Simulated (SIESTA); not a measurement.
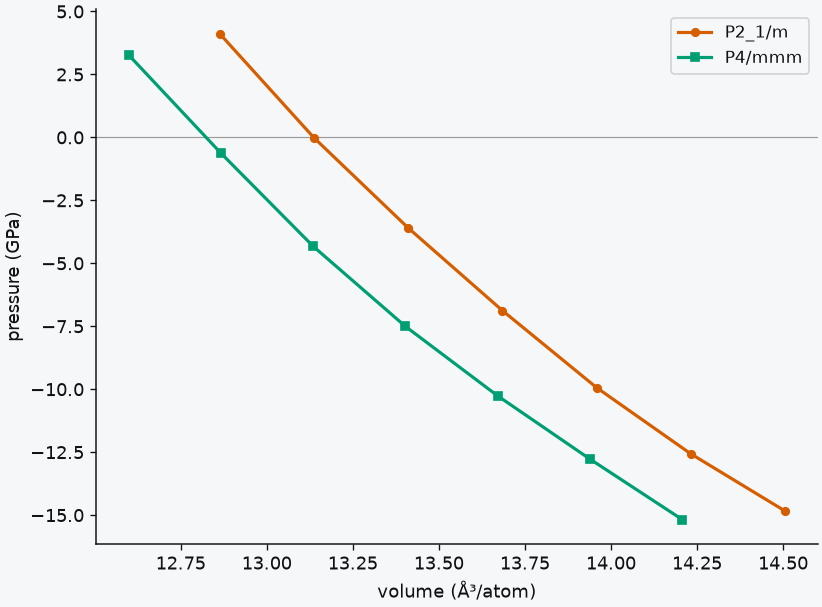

The figure shows the pressure against volume, with one curve for each structure, for TiNi.

Method: DFT in numerical atomic orbitals with pseudopotentials, collinear spins; energies at scaled volumes of the given cell, shape and fractions fixed, counted from the fit's minimum, third-order Birch-Murnaghan fit (SIESTA 5.4.2). Level: PBEsol, collinear spin.

```csv
setting,value
occupations,Fermi–Dirac
smearing width,0.05 eV
potentials,"PseudoDojo 0.4 standard, converted to PSML, two zetas on semicore shells"
```

Settings that differ: P2_1/m: k mesh 9×7×6; P4/mmm: k mesh 8×8×6.

The numbers behind the figure:

P2_1/m:
```tsv
volume (Å³/atom)	pressure (GPa)
12.86	4.11
13.14	-0.02
13.41	-3.60
13.68	-6.88
13.96	-9.94
14.23	-12.57
14.51	-14.84
```

P4/mmm:
```tsv
volume (Å³/atom)	pressure (GPa)
12.60	3.27
12.87	-0.63
13.13	-4.33
13.40	-7.51
13.67	-10.27
13.94	-12.78
14.21	-15.18
```

Note: mulliken charges of long orbitals; short basis over semicore shells; the atomic fractions, and in a volume scan the shape, are frozen while scaling, which makes layered, chain and framework solids too stiff.

Run times: of two timed runs behind this (PBEsol equation of state; inputs of 2 to 4 atoms), the shorter took 22 min of wall time and the longer 29 min, on one thread of Arm Neoverse V2. The hosts were shared with other jobs, which can slow a run.
